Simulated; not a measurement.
WO3: geometry relaxation (part 1 of 2)

WO3 (P4/nmm, 8 atoms in the cell), computed with DFT, PBEsol, plane waves, PAW, Ueff = 3 eV on W d, no spin polarisation.

The structure derives from an entry of the Crystallography Open Database. Figures and captions count atoms from 1; the log counts them from 0 in places.

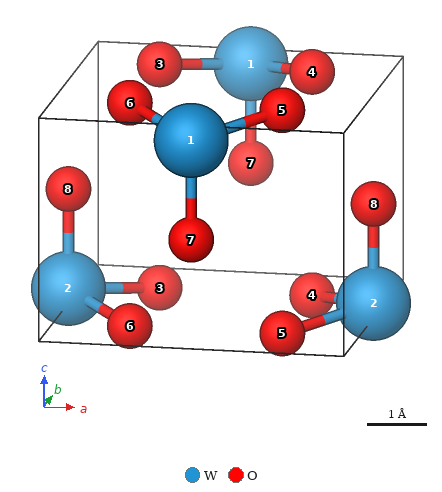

Figure 1. The starting structure (ball-and-stick view of the cell of the calculation, seen slightly off an axis; atoms are numbered from 1 in the order of the input). Near neighbours in the crystal (not all of them lie inside the picture): W has 6 O at 1.75 to 2.19 Å; O has 2 W at 1.75 to 2.19 Å.

### The input
```yaml
crystal:
  lattice:
    - [5.3099646767, 0.0, 0.0]
    - [0.0, 5.3099646767, 0.0]
    - [0.0, 0.0, 3.9409684445]
  atoms:
    - { symbol: W, position: [0.5, 0.0, 0.9339753063] }
    - { symbol: W, position: [0.0, 0.5, 0.0660246937] }
    - { symbol: O, position: [0.25, 0.75, 0.0] }
    - { symbol: O, position: [0.75, 0.75, 0.0] }
    - { symbol: O, position: [0.75, 0.25, 0.0] }
    - { symbol: O, position: [0.25, 0.25, 0.0] }
    - { symbol: O, position: [0.5, 0.0, 0.4890470322] }
    - { symbol: O, position: [0.0, 0.5, 0.5109529678] }
basis:
  ecutwfc: 420
kpoints:
  mp_grid: { grid: [8, 8, 10] }
hamiltonian:
  xc: pbesol
  hubbard: { sites: [{ species: W, l: d, u_eff: 3.0 }], double_counting: fll }
scf:
  occupations: { method: gaussian, width: 0.02 }
output:
  forces: true
  eigenvalues: true
  stress: true
relax:
  adjacent_minimum: "off"
  f_tol: 0.005
  max_steps: 80
  cell: { stress_tol: 0.05 }
```

Run as:
```bash
dft run input.yaml --threads 4 --pin off --max-ram 10240MiB --backend cpu --events-out ev --progress --plain --runs-dir out
```

### Log
```
W: projections on atomic orbitals take those of the free atom [Kr 4d10 4f14] 5s2 5p6 5d4 6s2, of charge +0.00 (hamiltonian.pseudopotentials.projection_atoms); the dataset's partial waves leave at most 6.5e-5 of an orbital's norm unspanned inside its sphere
O: projections on atomic orbitals take those of the free atom [He] 2s2 2p4, of charge +0.00 (hamiltonian.pseudopotentials.projection_atoms); the dataset's partial waves leave at most 1.9e-8 of an orbital's norm unspanned inside its sphere
Engine: dft, aarch64-unknown-linux-gnu
Pseudopotentials: kind: paw
Pseudopotential: W, paw, valence charge 14, recommended cutoff 420 eV (normal), W.paw
Pseudopotential: O, paw, valence charge 6, recommended cutoff 420 eV (normal), O.paw
Functional definition: PBEsol
  exchange = pbesol_x
  correlation = pbesol_c
Crystal: 8 atoms, lattice volume = 111.118 Å³
Basis set: ecut = 420 eV, 2141 PW (Γ), exchange–correlation on 72×72×54 points (8 copies of the dense FFT grid, shifted against one another)
Bands: 40, of which v1, the nominal top of the filled ones, is band 32 counted from 1 (31 counted from 0)
Symmetry: 16 space group operations
Space group: P4/nmm (ITA 129), of the structure as read, at distance tolerance 4.8e-5 Å
k-points: 90 of 640
Non-local potential: W, projectors of the file, l = 0: 3, l = 1: 2, l = 2: 2, l = 3: 1
Non-local potential: O, projectors of the file, l = 0: 2, l = 1: 2, l = 2: 1
PAW form: soft (Blöchl's): semilocal exchange-correlation on the pseudo side does not see the compensation charge
PAW frozen core: W, regenerated for the run's functional, and the local potential with it (the file was generated under x = pbe(κ = 0.804, μ = 0.2195149727645171), c = pbe(β = 0.06672455060314922))
PAW frozen core: O, regenerated for the run's functional, and the local potential with it (the file was generated under x = pbe(κ = 0.804, μ = 0.2195149727645171), c = pbe(β = 0.06672455060314922))
PAW one-centre angular grid: W, 590 points (default); XC on 64 Gauss nodes
PAW one-centre angular grid: O, 110 points (default); XC on 64 Gauss nodes
Initial density: superposition of atomic densities (chi_scale 0.1, normalization cell, long waves of neutral atoms under a Hubbard term (reshape's long-wave potential 0.00 eV rms, cloud 2.28 Å wide))
Initial wavefunctions: pseudopotential atomic-orbital guess
Functional: x = pbesol(κ = 0.804, μ = 0.12345679012345678), c = pbesol(β = 0.046)
SCF iter   1: F=—  HF=-23877.179104 eV  |F-HF|=—  |Δ(HF+E_count)|=         —  Δρ=1.21e-1  dr2=1.63e1  ethr=3.10e-3  ⟨swp⟩=5.9  Hψ=14200  notcnv=0
preconditioner: auto → Resta (q_TF=auto, 2.489 Å⁻¹)  ε∞=4.7  [insulator: Δε(μ)=2.841 eV  Ē_g=12.698 eV  σ=0.020 eV  W_gap=1.00  n_scr=30 (ndim 8)  ℏωp=24.4 eV  f_vac=0.116  D(μ)=0.00/eV (n_scr^D=0)  ε∞_Penn≈4.7]
SCF iter   2: F=—  HF=-23873.687585 eV  |F-HF|=—  |Δ(HF+E_count)|=    3.49e0  Δρ=5.17e-2  dr2=1.47e0  ethr=3.10e-3  ⟨swp⟩=3.4  Hψ=8560  notcnv=0  defer=161
SCF iter   3: F=—  HF=-23873.466558 eV  |F-HF|=—  |Δ(HF+E_count)|=   2.21e-1  Δρ=2.31e-2  dr2=3.18e-1  ethr=2.29e-3  ⟨swp⟩=2.6  Hψ=6270  notcnv=0  defer=165
SCF iter   4: F=—  HF=-23873.458810 eV  |F-HF|=—  |Δ(HF+E_count)|=   7.75e-3  Δρ=9.69e-3  dr2=1.02e-1  ethr=4.97e-4  ⟨swp⟩=2.0  Hψ=5942  notcnv=0  defer=166
SCF iter   5: F=—  HF=-23873.445867 eV  |F-HF|=—  |Δ(HF+E_count)|=   1.29e-2  Δρ=2.28e-3  dr2=1.00e-2  ethr=1.60e-4  ⟨swp⟩=2.0  Hψ=5461  notcnv=0  defer=166
SCF iter   6: F=—  HF=-23873.454283 eV  |F-HF|=—  |Δ(HF+E_count)|=   8.42e-3  Δρ=1.32e-3  dr2=2.57e-3  ethr=1.57e-5  ⟨swp⟩=2.0  Hψ=6262  notcnv=0  defer=166
SCF iter   7: F=—  HF=-23873.456070 eV  |F-HF|=—  |Δ(HF+E_count)|=   1.79e-3  Δρ=6.64e-4  dr2=6.32e-4  ethr=4.02e-6  ⟨swp⟩=2.0  Hψ=4634  notcnv=0  defer=166
SCF iter   8: F=—  HF=-23873.456544 eV  |F-HF|=—  |Δ(HF+E_count)|=   4.74e-4  Δρ=1.43e-4  dr2=2.77e-5  ethr=9.88e-7  ⟨swp⟩=2.6  Hψ=6728  notcnv=0  defer=166
SCF iter   9: F=—  HF=-23873.456583 eV  |F-HF|=—  |Δ(HF+E_count)|=   3.88e-5  Δρ=2.78e-5  dr2=1.08e-6  ethr=4.33e-8  ⟨swp⟩=2.0  Hψ=4885  notcnv=0  defer=166
SCF iter  10: F=-23873.456586 eV  HF=-23873.456586 eV  |F-HF|=9.17e-8  |Δ(HF+E_count)|=   3.06e-6  Δρ=3.59e-6  dr2=1.15e-8  ethr=1.56e-10  ⟨swp⟩=10.8  Hψ=18741  notcnv=0
SCF 1 converged in 10 iterations: F = -23873.456586 eV  dr2 = 1.15e-8
  greatest PAW one-centre occupation: 1.000 electrons in one spin orbital (limit 2), on the W atom at site 1 (counted from 0), in its partial waves of l = 0
relax step   1: F+E_penalty+E_count = -23873.45658572 eV  Δ(F+E_penalty+E_count) = +0.000e0 eV  max|allowed force component| = 9.853e-2 eV/Å  Δτ_max = 0.0000 Å  P = +0.278 GPa  Ω = 111.118 Å³  (10 SCF iters, dr2 threshold 1.00e-7 eV, accepted)
Crystal: 8 atoms, lattice volume = 111.252 Å³
Initial density: handed on by an earlier stage of this run
Initial wavefunctions: those handed on with the density
iter 1 solved again at ethr=2.76e-7 eV; its pass at ethr=3.10e-3 eV (dr2=1.77e-4 eV) is discarded
SCF iter   1: F=—  HF=-23873.456762 eV  |F-HF|=—  |Δ(HF+E_count)|=         —  Δρ=5.55e-4  dr2=1.50e-4  ethr=2.76e-7  ⟨swp⟩=2.8  Hψ=16773  notcnv=0
preconditioner: auto → Resta (q_TF=auto, 2.488 Å⁻¹)  ε∞=5.5  [insulator: Δε(μ)=0.781 eV  Ē_g=11.462 eV  σ=0.020 eV  W_gap=1.00  n_scr=30 (ndim 8)  ℏωp=24.4 eV  f_vac=0.199  D(μ)=0.00/eV (n_scr^D=0)  ε∞_Penn≈5.5]
SCF iter   2: F=—  HF=-23873.456737 eV  |F-HF|=—  |Δ(HF+E_count)|=   2.50e-5  Δρ=2.68e-4  dr2=3.53e-5  ethr=2.34e-7  ⟨swp⟩=2.0  Hψ=5184  notcnv=0
SCF iter   3: F=—  HF=-23873.456734 eV  |F-HF|=—  |Δ(HF+E_count)|=   2.90e-6  Δρ=1.30e-4  dr2=9.88e-6  ethr=5.52e-8  ⟨swp⟩=2.0  Hψ=3848  notcnv=0
SCF iter   4: F=-23873.456734 eV  HF=-23873.456733 eV  |F-HF|=2.46e-7  |Δ(HF+E_count)|=   3.01e-7  Δρ=2.05e-5  dr2=5.54e-7  ethr=9.48e-10  ⟨swp⟩=3.5  Hψ=15830  notcnv=0
SCF 2 converged in 4 iterations: F = -23873.456734 eV  dr2 = 5.54e-7
relax step   2: F+E_penalty+E_count = -23873.45673369 eV  Δ(F+E_penalty+E_count) = -1.480e-4 eV  max|allowed force component| = 8.666e-2 eV/Å  Δτ_max = 0.0037 Å  P = -0.012 GPa  Ω = 111.252 Å³  energy of the carried Pulay correction = -5.756e-4 eV  (4 SCF iters, dr2 threshold 6.07e-7 eV, accepted)
Crystal: 8 atoms, lattice volume = 111.212 Å³
iter 1 solved again at ethr=3.59e-7 eV; its pass at ethr=3.10e-3 eV (dr2=2.29e-4 eV) is discarded
SCF iter   1: F=—  HF=-23873.457689 eV  |F-HF|=—  |Δ(HF+E_count)|=         —  Δρ=7.06e-4  dr2=2.18e-4  ethr=3.59e-7  ⟨swp⟩=3.1  Hψ=17532  notcnv=0
preconditioner: auto → Resta (q_TF=auto, 2.488 Å⁻¹)  ε∞=5.5  [insulator: Δε(μ)=0.783 eV  Ē_g=11.457 eV  σ=0.020 eV  W_gap=1.00  n_scr=30 (ndim 8)  ℏωp=24.4 eV  f_vac=0.199  D(μ)=0.00/eV (n_scr^D=0)  ε∞_Penn≈5.5]
SCF iter   2: F=—  HF=-23873.457673 eV  |F-HF|=—  |Δ(HF+E_count)|=   1.63e-5  Δρ=3.74e-4  dr2=4.85e-5  ethr=3.40e-7  ⟨swp⟩=2.0  Hψ=5135  notcnv=0
SCF iter   3: F=—  HF=-23873.457674 eV  |F-HF|=—  |Δ(HF+E_count)|=   4.90e-7  Δρ=1.79e-4  dr2=1.45e-5  ethr=7.58e-8  ⟨swp⟩=2.0  Hψ=5442  notcnv=0
SCF iter   4: F=—  HF=-23873.457675 eV  |F-HF|=—  |Δ(HF+E_count)|=   1.59e-6  Δρ=2.18e-5  dr2=5.64e-7  ethr=2.26e-8  ⟨swp⟩=2.3  Hψ=5158  notcnv=0
SCF iter   5: F=-23873.457676 eV  HF=-23873.457676 eV  |F-HF|=4.50e-8  |Δ(HF+E_count)|=   2.88e-7  Δρ=4.83e-6  dr2=3.06e-8  ethr=7.33e-10  ⟨swp⟩=6.1  Hψ=13667  notcnv=0
SCF 3 converged in 5 iterations: F = -23873.457676 eV  dr2 = 3.06e-8
relax step   3: F+E_penalty+E_count = -23873.45767558 eV  Δ(F+E_penalty+E_count) = -9.419e-4 eV  max|allowed force component| = 5.434e-2 eV/Å  Δτ_max = 0.0060 Å  P = -0.095 GPa  Ω = 111.212 Å³  energy of the carried Pulay correction = -4.016e-4 eV  (5 SCF iters, dr2 threshold 4.69e-7 eV, accepted)
Crystal: 8 atoms, lattice volume = 111.105 Å³
Basis set: ecut = 420 eV, 2125 PW (Γ), exchange–correlation on 72×72×54 points (8 copies of the dense FFT grid, shifted against one another)
iter 1 solved again at ethr=3.90e-7 eV; its pass at ethr=3.10e-3 eV (dr2=2.50e-4 eV) is discarded
SCF iter   1: F=—  HF=-23873.458402 eV  |F-HF|=—  |Δ(HF+E_count)|=         —  Δρ=5.45e-4  dr2=2.63e-4  ethr=3.90e-7  ⟨swp⟩=2.8  Hψ=16736  notcnv=0
preconditioner: auto → Resta (q_TF=auto, 2.489 Å⁻¹)  ε∞=5.5  [insulator: Δε(μ)=0.786 eV  Ē_g=11.455 eV  σ=0.020 eV  W_gap=1.00  n_scr=30 (ndim 8)  ℏωp=24.4 eV  f_vac=0.197  D(μ)=0.00/eV (n_scr^D=0)  ε∞_Penn≈5.5]
SCF iter   2: F=—  HF=-23873.458357 eV  |F-HF|=—  |Δ(HF+E_count)|=   4.49e-5  Δρ=2.81e-4  dr2=4.04e-5  ethr=3.90e-7  ⟨swp⟩=2.0  Hψ=5279  notcnv=0
SCF iter   3: F=—  HF=-23873.458354 eV  |F-HF|=—  |Δ(HF+E_count)|=   3.54e-6  Δρ=1.30e-4  dr2=1.04e-5  ethr=6.31e-8  ⟨swp⟩=2.0  Hψ=5482  notcnv=0
SCF iter   4: F=—  HF=-23873.458353 eV  |F-HF|=—  |Δ(HF+E_count)|=   1.20e-6  Δρ=4.70e-5  dr2=1.38e-6  ethr=1.63e-8  ⟨swp⟩=1.6  Hψ=3798  notcnv=0
SCF iter   5: F=—  HF=-23873.458353 eV  |F-HF|=—  |Δ(HF+E_count)|=   6.55e-8  Δρ=1.34e-5  dr2=2.32e-7  ethr=2.15e-9  ⟨swp⟩=2.5  Hψ=6158  notcnv=0
SCF iter   6: F=-23873.458353 eV  HF=-23873.458353 eV  |F-HF|=7.46e-9  |Δ(HF+E_count)|=   1.98e-8  Δρ=2.84e-6  dr2=1.32e-8  ethr=2.88e-10  ⟨swp⟩=5.4  Hψ=12961  notcnv=0
SCF 4 converged in 6 iterations: F = -23873.458353 eV  dr2 = 1.32e-8
relax step   4: F+E_penalty+E_count = -23873.45835266 eV  Δ(F+E_penalty+E_count) = -6.771e-4 eV  max|allowed force component| = 2.380e-2 eV/Å  Δτ_max = 0.0033 Å  P = -0.095 GPa  Ω = 111.105 Å³  energy of the carried Pulay correction = +5.678e-5 eV  (6 SCF iters, dr2 threshold 1.85e-7 eV, accepted)
Crystal: 8 atoms, lattice volume = 111.018 Å³
iter 1 solved again at ethr=6.41e-8 eV; its pass at ethr=3.10e-3 eV (dr2=4.10e-5 eV) is discarded
SCF iter   1: F=—  HF=-23873.458741 eV  |F-HF|=—  |Δ(HF+E_count)|=         —  Δρ=2.15e-4  dr2=3.51e-5  ethr=6.41e-8  ⟨swp⟩=2.0  Hψ=16430  notcnv=0
preconditioner: auto → Resta (q_TF=auto, 2.489 Å⁻¹)  ε∞=5.5  [insulator: Δε(μ)=0.784 eV  Ē_g=11.460 eV  σ=0.020 eV  W_gap=1.00  n_scr=30 (ndim 8)  ℏωp=24.4 eV  f_vac=0.197  D(μ)=0.00/eV (n_scr^D=0)  ε∞_Penn≈5.5]
SCF iter   2: F=—  HF=-23873.458733 eV  |F-HF|=—  |Δ(HF+E_count)|=   7.79e-6  Δρ=8.51e-5  dr2=7.82e-6  ethr=5.48e-8  ⟨swp⟩=2.0  Hψ=5569  notcnv=0
SCF iter   3: F=—  HF=-23873.458732 eV  |F-HF|=—  |Δ(HF+E_count)|=   1.19e-6  Δρ=4.36e-5  dr2=1.92e-6  ethr=1.22e-8  ⟨swp⟩=2.0  Hψ=4250  notcnv=0
SCF iter   4: F=—  HF=-23873.458732 eV  |F-HF|=—  |Δ(HF+E_count)|=   8.68e-8  Δρ=1.97e-5  dr2=5.34e-7  ethr=3.00e-9  ⟨swp⟩=2.2  Hψ=5067  notcnv=0
SCF iter   5: F=—  HF=-23873.458732 eV  |F-HF|=—  |Δ(HF+E_count)|=   3.26e-8  Δρ=1.01e-5  dr2=1.16e-7  ethr=8.35e-10  ⟨swp⟩=2.0  Hψ=5259  notcnv=0
SCF iter   6: F=-23873.458732 eV  HF=-23873.458732 eV  |F-HF|=2.16e-8  |Δ(HF+E_count)|=   4.32e-8  Δρ=1.96e-6  dr2=7.20e-9  ethr=1.79e-10  ⟨swp⟩=4.7  Hψ=11839  notcnv=0
SCF 5 converged in 6 iterations: F = -23873.458732 eV  dr2 = 7.20e-9
relax step   5: F+E_penalty+E_count = -23873.45873163 eV  Δ(F+E_penalty+E_count) = -3.790e-4 eV  max|allowed force component| = 1.524e-2 eV/Å  Δτ_max = 0.0004 Å  P = +0.086 GPa  Ω = 111.018 Å³  energy of the carried Pulay correction = +4.327e-4 eV  (6 SCF iters, dr2 threshold 1.14e-7 eV, accepted)
Crystal: 8 atoms, lattice volume = 111.067 Å³
iter 1 solved again at ethr=2.28e-8 eV; its pass at ethr=3.10e-3 eV (dr2=1.46e-5 eV) is discarded
SCF iter   1: F=—  HF=-23873.458547 eV  |F-HF|=—  |Δ(HF+E_count)|=         —  Δρ=1.29e-4  dr2=1.29e-5  ethr=2.28e-8  ⟨swp⟩=2.2  Hψ=16462  notcnv=0
preconditioner: auto → Resta (q_TF=auto, 2.489 Å⁻¹)  ε∞=5.5  [insulator: Δε(μ)=0.782 eV  Ē_g=11.456 eV  σ=0.020 eV  W_gap=1.00  n_scr=30 (ndim 8)  ℏωp=24.4 eV  f_vac=0.197  D(μ)=0.00/eV (n_scr^D=0)  ε∞_Penn≈5.5]
SCF iter   2: F=—  HF=-23873.458545 eV  |F-HF|=—  |Δ(HF+E_count)|=   2.39e-6  Δρ=5.43e-5  dr2=2.43e-6  ethr=2.01e-8  ⟨swp⟩=2.0  Hψ=5563  notcnv=0
SCF iter   3: F=—  HF=-23873.458545 eV  |F-HF|=—  |Δ(HF+E_count)|=   3.25e-7  Δρ=2.73e-5  dr2=5.07e-7  ethr=3.80e-9  ⟨swp⟩=2.1  Hψ=4535  notcnv=0
SCF iter   4: F=-23873.458544 eV  HF=-23873.458545 eV  |F-HF|=8.79e-9  |Δ(HF+E_count)|=   6.05e-9  Δρ=7.25e-6  dr2=7.09e-8  ethr=1.42e-10  ⟨swp⟩=3.7  Hψ=14635  notcnv=0
SCF 6 converged in 4 iterations: F = -23873.458544 eV  dr2 = 7.09e-8
relax step   6: F+E_penalty+E_count = -23873.45854450 eV  Δ(F+E_penalty+E_count) = +1.871e-4 eV  max|allowed force component| = 3.479e-4 eV/Å  Δτ_max = 0.0005 Å  P = +0.000 GPa  Ω = 111.067 Å³  energy of the carried Pulay correction = +2.219e-4 eV  (4 SCF iters, dr2 threshold 9.11e-8 eV, accepted)
Initial wavefunctions: pseudopotential atomic-orbital guess (no wavefunctions were taken with the density)
iter 1 solved again at ethr=3.84e-8 eV; its pass at ethr=3.10e-3 eV (dr2=2.46e-5 eV) is discarded
SCF iter   1: F=—  HF=-23873.458203 eV  |F-HF|=—  |Δ(HF+E_count)|=         —  Δρ=5.30e-5  dr2=2.65e-7  ethr=3.84e-8  ⟨swp⟩=4.1  Hψ=26641  notcnv=0
preconditioner: auto → Resta (q_TF=auto, 2.489 Å⁻¹)  ε∞=5.5  [insulator: Δε(μ)=0.783 eV  Ē_g=11.456 eV  σ=0.020 eV  W_gap=1.00  n_scr=30 (ndim 8)  ℏωp=24.4 eV  f_vac=0.198  D(μ)=0.00/eV (n_scr^D=0)  ε∞_Penn≈5.5]
SCF iter   2: F=—  HF=-23873.458277 eV  |F-HF|=—  |Δ(HF+E_count)|=   7.46e-5  Δρ=2.71e-5  dr2=7.14e-8  ethr=4.14e-10  ⟨swp⟩=2.0  Hψ=5686  notcnv=0
SCF iter   3: F=—  HF=-23873.458302 eV  |F-HF|=—  |Δ(HF+E_count)|=   2.46e-5  Δρ=7.71e-6  dr2=2.56e-8  ethr=1.12e-10  ⟨swp⟩=2.0  Hψ=5224  notcnv=0
SCF iter   4: F=—  HF=-23873.458303 eV  |F-HF|=—  |Δ(HF+E_count)|=   1.44e-6  Δρ=1.36e-6  dr2=2.31e-9  ethr=4.00e-11  ⟨swp⟩=2.0  Hψ=5285  notcnv=0
SCF iter   5: F=—  HF=-23873.458303 eV  |F-HF|=—  |Δ(HF+E_count)|=   2.98e-8  Δρ=1.30e-6  dr2=1.87e-9  ethr=3.62e-12  ⟨swp⟩=2.0  Hψ=5587  notcnv=0
SCF iter   6: F=-23873.458303 eV  HF=-23873.458303 eV  |F-HF|=3.13e-10  |Δ(HF+E_count)|=   2.00e-9  Δρ=2.28e-7  dr2=5.18e-11  ethr=1.00e-12  ⟨swp⟩=4.0  Hψ=15949  notcnv=0
SCF 7 converged in 6 iterations: F = -23873.458303 eV  dr2 = 5.18e-11
relax step   7: F+E_penalty+E_count = -23873.45830347 eV  Δ(F+E_penalty+E_count) = +2.410e-4 eV  max|allowed force component| = 3.413e-4 eV/Å  Δτ_max = 0.0000 Å  P = -0.003 GPa  Ω = 111.067 Å³  stress off target by 2.70e-2 GPa  SCF on the basis re-selected at this cell (its energy is not comparable with the rows above)  (6 SCF iters)
```

Run time: the run behind this (8 atoms in its input) needed 45 s of wall time on 4 threads of Arm Neoverse V2, with a peak memory of 0.86 GiB. The host was shared with other jobs. The program was a development build.
